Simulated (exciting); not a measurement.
# Ti (Im-3m) in exciting: reference runs, part 2 of 2

exciting sodium. The steps go on from the part before.

### 3 Single point, PBEsol (cell strained at random at fixed volume)

input.xml

```xml
<input>
  <title>Ti</title>
  <structure speciespath="./" tshift="false">
    <crystal scale="1">
      <basevect>-3.146660448885 3.139606101262 3.021885612329</basevect>
      <basevect>3.175474992834 -3.222117213042 3.133211268057</basevect>
      <basevect>3.032135486829 3.107592250985 -3.104396724108</basevect>
    </crystal>
    <species speciesfile="Ti.xml" rmt="2">
      <atom coord="-0.007204000000 0.007116000000 0.006824000000"/>
    </species>
  </structure>
  <groundstate do="fromscratch" ngridk="11 11 11" rgkmax="9" gmaxvr="14" lmaxapw="10" lmaxmat="10" lmaxvr="8" xctype="GGA_PBE_SOL" stype="Fermi Dirac" swidth="0.00183747" nempty="12" ValenceRelativity="iora*" epsengy="1e-05" epspot="1e-05" maxscl="60" tforce="true" outputlevel="normal"/>
  <properties>
    <chargedensityplot>
      <plot3d>
        <box grid="15 15 15">
          <origin coord="0 0 0"/>
          <point coord="1 0 0"/>
          <point coord="0 1 0"/>
          <point coord="0 0 1"/>
        </box>
      </plot3d>
    </chargedensityplot>
    <elfplot>
      <plot3d>
        <box grid="15 15 15">
          <origin coord="0 0 0"/>
          <point coord="1 0 0"/>
          <point coord="0 1 0"/>
          <point coord="0 0 1"/>
        </box>
      </plot3d>
    </elfplot>
    <exccplot>
      <plot3d>
        <box grid="15 15 15">
          <origin coord="0 0 0"/>
          <point coord="1 0 0"/>
          <point coord="0 1 0"/>
          <point coord="0 0 1"/>
        </box>
      </plot3d>
    </exccplot>
  </properties>
</input>
```

Potentials or basis: all-electron LAPW+lo, shipped species files, valence relativity iora*.

Command:

```sh
OMP_NUM_THREADS=1 exciting_smp
```

INFO.OUT:

```text
================================================================================
EXCITING SODIUM started
[... 10 lines left out ...]

 Lattice vectors (cartesian) :
     -3.1466604489      3.1396061013      3.0218856123
      3.1754749928     -3.2221172130      3.1332112681
      3.0321354868      3.1075922510     -3.1043967241

 Reciprocal lattice vectors (cartesian) :
      0.0140106415      1.0196795651      1.0344136925
      1.0080446874      0.0319055619      1.0165187720
      1.0310394623      1.0247794196      0.0089107870

 Unit cell volume                           :     119.2840467217
 Brillouin zone volume                      :       2.0794919376

 Species :    1 (Ti)
     parameters loaded from                 :    Ti.xml
     name                                   :    titanium
     nuclear charge                         :     -22.00000000
     electronic charge                      :      22.00000000
     atomic mass                            :   87256.20311000
[... 429 lines left out ...]
 Total energy                               :      -852.86624235
 _______________________________________________________________
 Fermi energy                               :         0.32322018
 Kinetic energy                             :       860.77549280
 Coulomb energy                             :     -1672.43663823
 Exchange energy                            :       -40.11102210
 Correlation energy                         :        -1.09407481

 DOS at Fermi energy (states/Ha/cell)       :        69.79178758

 Electron charges :
     core                                   :        10.00000000
     core leakage                           :         0.00000006
     valence                                :        12.00000000
     interstitial                           :         2.48716540
     charge in muffin-tin spheres :
                  atom     1    Ti          :        19.51283460
     total charge in muffin-tins            :        19.51283460
     total charge                           :        22.00000000

++++++++++++++++++++++++++++++++++++++++++++++++++++++++++++++++++++++++++++++++
+ Self-consistent loop stopped                                                 +
++++++++++++++++++++++++++++++++++++++++++++++++++++++++++++++++++++++++++++++++
 STATE.OUT is written

--------------------------------------------------------------------------------
- Writing atomic positions and forces                                          -
--------------------------------------------------------------------------------

 Atomic positions (lattice) :
 atom     1  Ti  :     0.99279600    0.00711600    0.00682400

 Total atomic forces including IBS (cartesian) :
 atom     1  Ti  :     0.00000000    0.00000000    0.00000000

 Atomic force components including IBS (cartesian) :
 atom     1  Ti  :     0.00000000    0.00000000    0.00000000   HF force
                 :     0.00000000    0.00000000    0.00000000   core correction
                 :     0.00000000    0.00000000    0.00000000   IBS correction

********************************************************************************
* Groundstate module stopped                                                   *
********************************************************************************

================================================================================
| EXCITING SODIUM stopped                                                      =
================================================================================
```

It took 10 min on 1 thread of Arm Neoverse V2, shared host; peak memory 0.12 GiB.

What came out:

```yaml
Free_energy: -23207.6934 eV
Band_gap_on_the_k_mesh: none (metal or under the smearing width)
All_electrons_inside_the_program's_atomic_spheres: Ti 19.51 (radii Ti 2.0 bohr)
```

Levels at points of the mesh, in eV from the Fermi level:
```csv
k point,band 2,band 3,band 4,band 5,band 6,band 7,band 8,band 9,band 10,band 11
"(0.00, 0.00, 0.00)",-32.30,-32.27,-32.23,-5.88,0.79,0.88,1.24,2.70,2.79,16.84
```

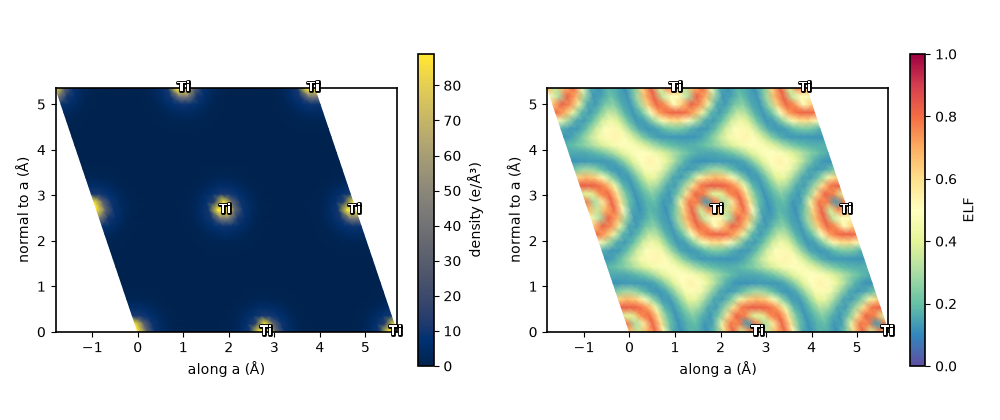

Density (left) and ELF (right) in the ac plane at y = 0.007 (fractional), which holds Ti. Only atoms in the plane are labelled; the density scale stops at 88.95 e/Å³.

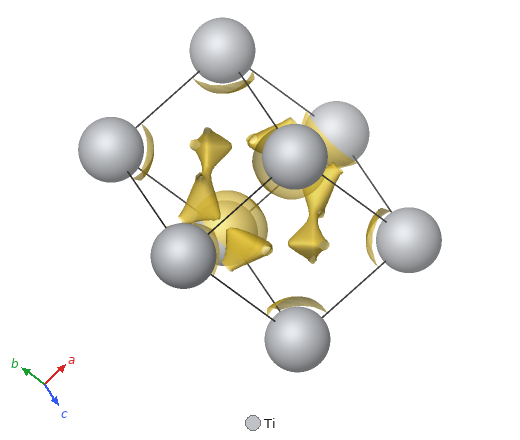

Surface of ELF = 0.53, just under the lower of the main maxima, in one cell; it is cut at the cell's faces.

ELF peaks at 0.59 between the atoms, 1.8 Å from Ti.

Caveat: the log's total energy holds no entropy term; the free energy is that total less TS from the occupations.

### 4 Equation of state, PBEsol, 16.62 Å³/atom (volume scaled by 0.94)

input.xml

```xml
<input>
  <title>Ti</title>
  <structure speciespath="./" tshift="false">
    <crystal scale="1">
      <basevect>-3.037736265432 3.037736265432 3.037736265432</basevect>
      <basevect>3.037736265432 -3.037736265432 3.037736265432</basevect>
      <basevect>3.037736265432 3.037736265432 -3.037736265432</basevect>
    </crystal>
    <species speciesfile="Ti.xml" rmt="2">
      <atom coord="0.000000000000 0.000000000000 0.000000000000"/>
    </species>
  </structure>
  <groundstate do="fromscratch" ngridk="11 11 11" rgkmax="9" gmaxvr="14" lmaxapw="10" lmaxmat="10" lmaxvr="8" xctype="GGA_PBE_SOL" stype="Fermi Dirac" swidth="0.00183747" nempty="12" ValenceRelativity="iora*" epsengy="1e-05" epspot="1e-05" maxscl="60" outputlevel="normal"/>
</input>
```

Command:

```sh
OMP_NUM_THREADS=1 exciting_smp
```

Wall time 21 s (1 thread of Arm Neoverse V2, shared host); peak memory 0.09 GiB.

It converged, with:

```
Free energy                                       : -23207.7222 eV
Band gap on the k mesh                            : none (metal or under the smearing width)
All electrons inside the program's atomic spheres : Ti 19.55 (radii Ti 2.0 bohr)
```

Caveat: the log's total energy holds no entropy term; the free energy is that total less TS from the occupations.

### 5 Equation of state, PBEsol, 16.97 Å³/atom (volume scaled by 0.96)

input.xml: that of step 4 with these lines changed.

```diff
@@ -4,5 +4,5 @@
     <crystal scale="1">
-      <basevect>-3.037736265432 3.037736265432 3.037736265432</basevect>
-      <basevect>3.037736265432 -3.037736265432 3.037736265432</basevect>
-      <basevect>3.037736265432 3.037736265432 -3.037736265432</basevect>
+      <basevect>-3.059129479211 3.059129479211 3.059129479211</basevect>
+      <basevect>3.059129479211 -3.059129479211 3.059129479211</basevect>
+      <basevect>3.059129479211 3.059129479211 -3.059129479211</basevect>
     </crystal>
```

Command:

```sh
OMP_NUM_THREADS=1 exciting_smp
```

It took 24 s on 1 thread of Arm Neoverse V2, shared host; peak memory 0.09 GiB.

It converged, with:

```
Free energy                                       : -23207.7184 eV
Band gap on the k mesh                            : none (metal or under the smearing width)
All electrons inside the program's atomic spheres : Ti 19.54 (radii Ti 2.0 bohr)
```

Caveat: the log's total energy holds no entropy term; the free energy is that total less TS from the occupations.

### 6 Equation of state, PBEsol, 17.32 Å³/atom (volume scaled by 0.98)

input.xml: that of step 5 with these lines changed.

```diff
@@ -4,5 +4,5 @@
     <crystal scale="1">
-      <basevect>-3.059129479211 3.059129479211 3.059129479211</basevect>
-      <basevect>3.059129479211 -3.059129479211 3.059129479211</basevect>
-      <basevect>3.059129479211 3.059129479211 -3.059129479211</basevect>
+      <basevect>-3.080227590524 3.080227590524 3.080227590524</basevect>
+      <basevect>3.080227590524 -3.080227590524 3.080227590524</basevect>
+      <basevect>3.080227590524 3.080227590524 -3.080227590524</basevect>
     </crystal>
```

Potentials or basis: all-electron LAPW+lo, shipped species files, valence relativity iora*.

Command:

```sh
OMP_NUM_THREADS=1 exciting_smp
```

Wall time 24 s (1 thread of Arm Neoverse V2, shared host); peak memory 0.09 GiB.

It converged, with:

| Quantity | Value |
| --- | --- |
| Free energy | -23207.7098 eV |
| Band gap on the k mesh | none (metal or under the smearing width) |
| All electrons inside the program's atomic spheres | Ti 19.53 (radii Ti 2.0 bohr) |

Caveat: the log's total energy holds no entropy term; the free energy is that total less TS from the occupations.

### 7 Equation of state, PBEsol, 17.68 Å³/atom

input.xml: that of step 6 with these lines changed.

```diff
@@ -4,5 +4,5 @@
     <crystal scale="1">
-      <basevect>-3.080227590524 3.080227590524 3.080227590524</basevect>
-      <basevect>3.080227590524 -3.080227590524 3.080227590524</basevect>
-      <basevect>3.080227590524 3.080227590524 -3.080227590524</basevect>
+      <basevect>-3.101040570511 3.101040570511 3.101040570511</basevect>
+      <basevect>3.101040570511 -3.101040570511 3.101040570511</basevect>
+      <basevect>3.101040570511 3.101040570511 -3.101040570511</basevect>
     </crystal>
```

Command:

```sh
OMP_NUM_THREADS=1 exciting_smp
```

Wall time 25 s (1 thread of Arm Neoverse V2, shared host); peak memory 0.09 GiB.

Results (log left out):

| Item | Value |
| --- | --- |
| Free energy | -23207.6968 eV |
| Band gap on the k mesh | none (metal or under the smearing width) |
| All electrons inside the program's atomic spheres | Ti 19.51 (radii Ti 2.0 bohr) |

Caveat: the log's total energy holds no entropy term; the free energy is that total less TS from the occupations.

### 8 Equation of state, PBEsol, 18.03 Å³/atom (volume scaled by 1.02)

input.xml: that of step 7 with these lines changed.

```diff
@@ -4,5 +4,5 @@
     <crystal scale="1">
-      <basevect>-3.101040570511 3.101040570511 3.101040570511</basevect>
-      <basevect>3.101040570511 -3.101040570511 3.101040570511</basevect>
-      <basevect>3.101040570511 3.101040570511 -3.101040570511</basevect>
+      <basevect>-3.121577861566 3.121577861566 3.121577861566</basevect>
+      <basevect>3.121577861566 -3.121577861566 3.121577861566</basevect>
+      <basevect>3.121577861566 3.121577861566 -3.121577861566</basevect>
     </crystal>
```

Command:

```sh
OMP_NUM_THREADS=1 exciting_smp
```

Run time: 25 s. Hardware: 1 thread of Arm Neoverse V2, shared host; peak memory 0.1 GiB.

It converged, with:

- Free energy: -23207.6800 eV
- Band gap on the k mesh: none (metal or under the smearing width)
- All electrons inside the program's atomic spheres: Ti 19.50 (radii Ti 2.0 bohr)

Caveat: the log's total energy holds no entropy term; the free energy is that total less TS from the occupations.

### 9 Equation of state, PBEsol, 18.38 Å³/atom (volume scaled by 1.04)

input.xml: that of step 8 with these lines changed.

```diff
@@ -4,5 +4,5 @@
     <crystal scale="1">
-      <basevect>-3.121577861566 3.121577861566 3.121577861566</basevect>
-      <basevect>3.121577861566 -3.121577861566 3.121577861566</basevect>
-      <basevect>3.121577861566 3.121577861566 -3.121577861566</basevect>
+      <basevect>-3.141848415700 3.141848415700 3.141848415700</basevect>
+      <basevect>3.141848415700 -3.141848415700 3.141848415700</basevect>
+      <basevect>3.141848415700 3.141848415700 -3.141848415700</basevect>
     </crystal>
```

Potentials or basis: all-electron LAPW+lo, shipped species files, valence relativity iora*.

Command:

```sh
OMP_NUM_THREADS=1 exciting_smp
```

Wall time 26 s (1 thread of Arm Neoverse V2, shared host); peak memory 0.1 GiB.

Results (log left out):

- Free energy: -23207.6597 eV
- Band gap on the k mesh: none (metal or under the smearing width)
- All electrons inside the program's atomic spheres: Ti 19.49 (radii Ti 2.0 bohr)

Caveat: the log's total energy holds no entropy term; the free energy is that total less TS from the occupations.

### 10 Equation of state, PBEsol, 18.74 Å³/atom (volume scaled by 1.06)

input.xml: that of step 9 with these lines changed.

```diff
@@ -4,5 +4,5 @@
     <crystal scale="1">
-      <basevect>-3.141848415700 3.141848415700 3.141848415700</basevect>
-      <basevect>3.141848415700 -3.141848415700 3.141848415700</basevect>
-      <basevect>3.141848415700 3.141848415700 -3.141848415700</basevect>
+      <basevect>-3.161860728554 3.161860728554 3.161860728554</basevect>
+      <basevect>3.161860728554 -3.161860728554 3.161860728554</basevect>
+      <basevect>3.161860728554 3.161860728554 -3.161860728554</basevect>
     </crystal>
```

Potentials or basis: all-electron LAPW+lo, shipped species files, valence relativity iora*.

Command:

```sh
OMP_NUM_THREADS=1 exciting_smp
```

INFO.OUT:

```text
================================================================================
EXCITING SODIUM started
[... 10 lines left out ...]

 Lattice vectors (cartesian) :
     -3.1618607286      3.1618607286      3.1618607286
      3.1618607286     -3.1618607286      3.1618607286
      3.1618607286      3.1618607286     -3.1618607286

 Reciprocal lattice vectors (cartesian) :
      0.0000000000      0.9935898268      0.9935898268
      0.9935898268      0.0000000000      0.9935898268
      0.9935898268      0.9935898268      0.0000000000

 Unit cell volume                           :     126.4410812092
 Brillouin zone volume                      :       1.9617849758

 Species :    1 (Ti)
     parameters loaded from                 :    Ti.xml
     name                                   :    titanium
     nuclear charge                         :     -22.00000000
     electronic charge                      :      22.00000000
[... 70 lines left out ...]
 Total energy                               :      -850.03224242
 _______________________________________________________________
 Fermi energy                               :         0.30975666
 Kinetic energy                             :       862.19453574
 Coulomb energy                             :     -1671.18290224
 Exchange energy                            :       -39.95328617
 Correlation energy                         :        -1.09058975
[... 279 lines left out ...]
 RMS change in effective potential (target) :  0.236213E-08  ( 0.100000E-04)
 Absolute change in total energy   (target) :  0.107538E-06  ( 0.100000E-04)
 Charge distance                   (target) :  0.215940E-08  ( 0.100000E-04)

++++++++++++++++++++++++++++++++++++++++++++++++++++++++++++++++++++++++++++++++
| Convergency criteria checked for the last 2 iterations                       +
| Convergence targets achieved. Performing final SCF iteration                 +
++++++++++++++++++++++++++++++++++++++++++++++++++++++++++++++++++++++++++++++++
 Total energy                               :      -852.86398909
 _______________________________________________________________
 Fermi energy                               :         0.29976043
 Kinetic energy                             :       860.70978953
 Coulomb energy                             :     -1672.39165304
 Exchange energy                            :       -40.09090133
 Correlation energy                         :        -1.09122425

 DOS at Fermi energy (states/Ha/cell)       :        86.97684784

 Electron charges :
     core                                   :        10.00000000
     core leakage                           :         0.00000006
     valence                                :        12.00000000
     interstitial                           :         2.52144291
     charge in muffin-tin spheres :
                  atom     1    Ti          :        19.47855709
     total charge in muffin-tins            :        19.47855709
     total charge                           :        22.00000000

++++++++++++++++++++++++++++++++++++++++++++++++++++++++++++++++++++++++++++++++
[... 7 lines left out ...]

--------------------------------------------------------------------------------
- CAUTION! Warnings have been written in file WARNING.OUT !                    -
--------------------------------------------------------------------------------
================================================================================
| EXCITING SODIUM stopped                                                      =
================================================================================
```

WARNINGS.OUT:

```text
Inversion symmetry is present. Consider using input%groundstate%solver%type = "inversionsymmetry"
```

Wall time 26 s (1 thread of Arm Neoverse V2, shared host); peak memory 0.1 GiB.

What came out:

```
Free energy                                       : -23207.6361 eV
Band gap on the k mesh                            : none (metal or under the smearing width)
All electrons inside the program's atomic spheres : Ti 19.48 (radii Ti 2.0 bohr)
```

Caveat: the log's total energy holds no entropy term; the free energy is that total less TS from the occupations.

### 11 Equation of state, PBEsol

Potentials or basis: all-electron LAPW+lo, shipped species files, valence relativity iora*.

This step only gathers the single runs of the series.

Results:

```yaml
Equilibrium_volume: outside the volumes run
```

Energy against volume, from the lowest point:
```
volume (Å³/atom)  energy (meV/atom)
          16.616               0.00
          16.969               3.88
          17.323              12.45
          17.676              25.40
          18.030              42.22
          18.383              62.55
          18.737              86.14
```

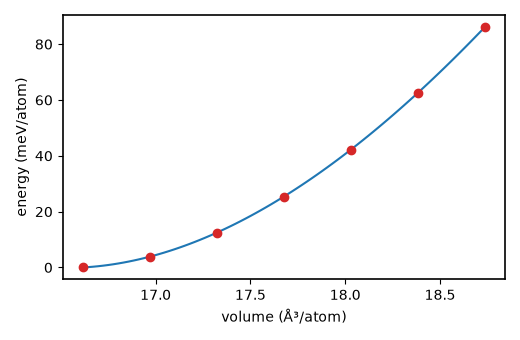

Energy against volume with the fitted curve.

Caveat: the minimum lies outside the volumes run.

### 12 Summary

| task | cell | epsengy | epspot | maxscl | gap on the mesh (eV) |
| --- | --- | --- | --- | --- | --- |
| single point | as given | 1e-05 Ha | 1e-05 Ha | 60 | none |
| single point | cell strained at random at fixed volume | 1e-05 Ha | 1e-05 Ha | 60 | none |
| equation of state | as given | - | - | - | - |

Alike in all rows: level PBEsol; potentials or basis all-electron LAPW+lo, shipped species files, valence relativity iora*; no spin polarisation; k mesh 11 × 11 × 11; smearing fermi-dirac 0.05 eV; rgkmax 9.

Caveats: the free energy is that total less TS from the occupations (some runs); the minimum lies outside the volumes run (some runs).

Compare energies only between runs with the same functional and basis.
